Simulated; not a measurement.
LiIn

```yaml
crystal:
  lattice:
    - [6.52725, 0.00000, 0.00000]
    - [0.00000, 6.52725, 0.00000]
    - [0.00000, 0.00000, 6.52725]
  atoms:
    - { symbol: Li, position: [0.50000, 0.00000, 0.00000] }
    - { symbol: Li, position: [0.00000, 0.50000, 0.00000] }
    - { symbol: Li, position: [0.00000, 0.00000, 0.50000] }
    - { symbol: Li, position: [0.50000, 0.50000, 0.50000] }
    - { symbol: Li, position: [0.75000, 0.25000, 0.25000] }
    - { symbol: Li, position: [0.25000, 0.75000, 0.25000] }
    - { symbol: Li, position: [0.25000, 0.25000, 0.75000] }
    - { symbol: Li, position: [0.75000, 0.75000, 0.75000] }
    - { symbol: In, position: [0.00000, 0.00000, 0.00000] }
    - { symbol: In, position: [0.50000, 0.50000, 0.00000] }
    - { symbol: In, position: [0.50000, 0.00000, 0.50000] }
    - { symbol: In, position: [0.00000, 0.50000, 0.50000] }
    - { symbol: In, position: [0.25000, 0.25000, 0.25000] }
    - { symbol: In, position: [0.75000, 0.75000, 0.25000] }
    - { symbol: In, position: [0.75000, 0.25000, 0.75000] }
    - { symbol: In, position: [0.25000, 0.75000, 0.75000] }
```

Space group Fd-3m; changed on purpose from its base cell (strained, and its atoms moved where the space group lets them); computed pressure about 8 GPa in this cell.

Computed with DFT PBE, scalar-relativistic, plane waves, PAW.

Q: What will maps of the valence pseudo-density and electron localisation function show?

A: Li–Li (2.83 Å): ρ is about 0.05 e/Å³ halfway; the ELF is about 0.15 at the midpoint (no shared electron pair shows on this line).
Li–In (2.83 Å): the density is about 0.16 e/Å³ at the midpoint; the ELF is about 0.35 at the midpoint.
In–In (2.83 Å): ρ is about 0.29 e/Å³ halfway; the ELF is about 0.40 at the midpoint.

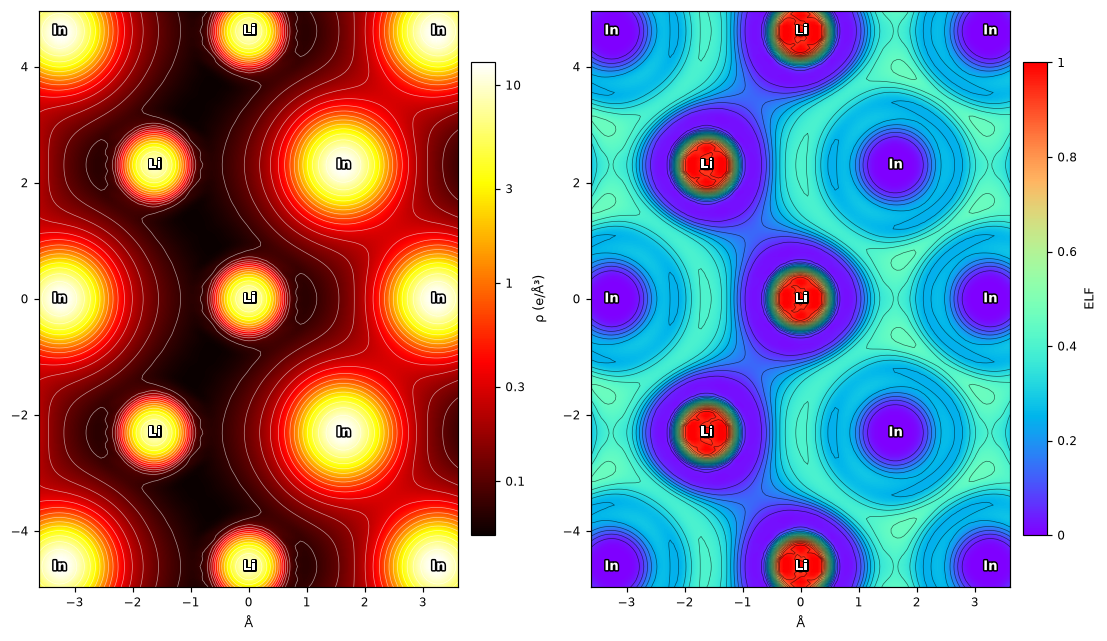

Computed valence pseudo-density and electron localisation function on the (110) plane of the conventional cell, in this order. 

Core electrons are frozen (PAW), and the valence fields are smoothed inside the atomic spheres.

Timing: the PBE single point behind this (4 atoms in its input) took 9.4 s (wall time) on one thread (processor not recorded). Command: `dft run input.yaml --threads 1 --pin off --max-ram 1331MiB --backend cpu --events-out ev --progress --plain --runs-dir out`. The program was a development build.
